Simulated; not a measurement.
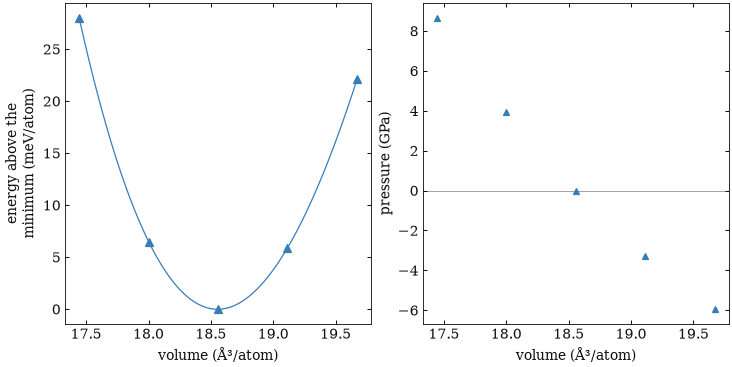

Figure. Energy above the minimum and pressure against volume for SrPd₅, space group P6/mmm (No. 191).

A third-order Birch–Murnaghan fit gives V0 = 18.55 Å³/atom, B0 = 119 GPa and B′ = 5.3. The energy above the minimum is 28.0 meV/atom at volume 17.444 Å³/atom and 22.1 meV/atom at 19.671 Å³/atom; the lowest computed point is at volume 18.557 Å³/atom (0.0 meV/atom), and no other minimum shows. The pressure falls from 8.66 GPa at volume 17.444 Å³/atom to −5.95 GPa at 19.671 Å³/atom, and changes sign near 18.56 Å³/atom. The solid is metallic at every point.

Computed with an electronic-structure code: third-order Birch-Murnaghan fit to density functional energies at scaled volumes of the given relaxed cell, shape and atoms relaxed at each volume (as far as symmetry leaves them free); energies count from the fitted minimum; plane waves with PAW datasets, Γ-centred k mesh. Level: r2SCAN, no spin polarisation.

| setting | value |
| --- | --- |
| wave cutoff | 500 eV |
| k mesh | 9×9×8 |
| occupations | Gaussian |
| smearing width | 0.1 eV |

Cell as given: a = 5.410 Å, b = 5.410 Å, c = 4.392 Å, α = 90.00°, β = 90.00°, γ = 120.00°; 6 atoms.

Wall-clock times with 6 atoms in the input, where recorded: r2SCAN fixed-volume relaxation (4 runs), 2.3 to 2.9 min each; r2SCAN cell relaxation, 3.9 min. They ran on one thread of Arm Neoverse V2. The times give a sense of scale, and aren't a controlled comparison. The hosts were shared with other jobs. The program was a development build.
